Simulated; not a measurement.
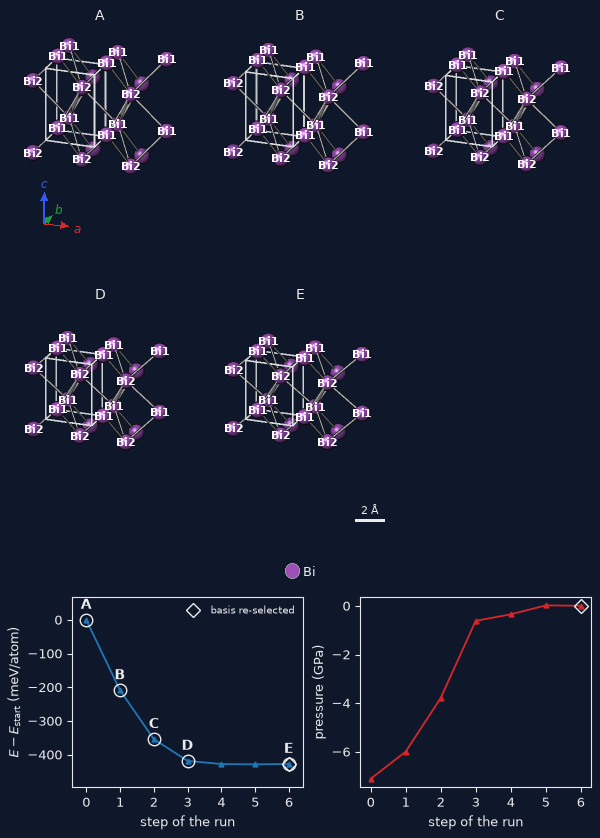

Frames of a relaxation of a crystal of Bi (set up in P6_3/mmc), marked on the history of the run. Style: ball-and-stick. Shown: the cell of the calculation, repeated 2 × 1 × 1 with one cell outlined, slightly off an axis.

Theory: DFT PBE, scalar-relativistic, plane waves, PAW.

Input file:
```yaml
crystal:
  lattice:
    - [4.53674, 0.0, 0.0]
    - [-2.26837, 3.9289320904, 0.0]
    - [0.0, 0.0, 5.19983]
  atoms:
    - { symbol: Bi, position: [0.3333333333, 0.6666666667, 0.25] }
    - { symbol: Bi, position: [0.6666666667, 0.3333333333, 0.75] }
basis:
  ecutwfc: 420
kpoints:
  mp_grid: { grid: [12, 12, 8] }
hamiltonian:
  xc: pbe
scf:
  occupations: { method: gaussian, width: 0.1 }
output:
  forces: true
  stress: true
  eigenvalues: true
relax:
  adjacent_minimum: "off"
  f_tol: 0.02
  max_steps: 70
  cell: { stress_tol: 0.1 }
```

Command:
```bash
dft run input.yaml --threads 2 --pin off --max-ram 5120MiB --backend cpu --events-out ev --progress --plain --runs-dir out
```

What happens along the run?

The energy falls by 428 meV per atom in 5 accepted moves (6 points after the start). All forces vanish by symmetry, so only the cell relaxes. Pressure: −7.11 GPa at the start and 0.01 GPa at the end. The SCF was repeated once at an unchanged geometry on a basis and grid sized afresh for the cell, which shifted the energy by 1.2 meV per atom at most. The atoms keep their places relative to the cell (all moves are under 0.005 Å). The drawn cell changes as follows: a = b 4.537 → 4.367 Å (−3.7 %), c 5.200 → 4.254 Å (−18.2 %); the volume changes by −24.2 %. Near-neighbour distances that change, for instance: Bi1–Bi2 3.691 → 3.299 Å. The space group stays P6_3/mmc (No. 194). The run took 29 s on 2 threads of Arm Neoverse V2 (shared host), peak memory 0.44 GiB. Energy changes below include the shifts from bases selected anew. From step 0 to 1: volume −9.8 %, energy −209 meV per atom. From step 1 to 2: volume −9.3 %, energy −145 meV per atom. From step 2 to 3: volume −7.5 %, energy −64.5 meV per atom. From step 3 to 6: volume +0.2 %, energy −9.1 meV per atom.
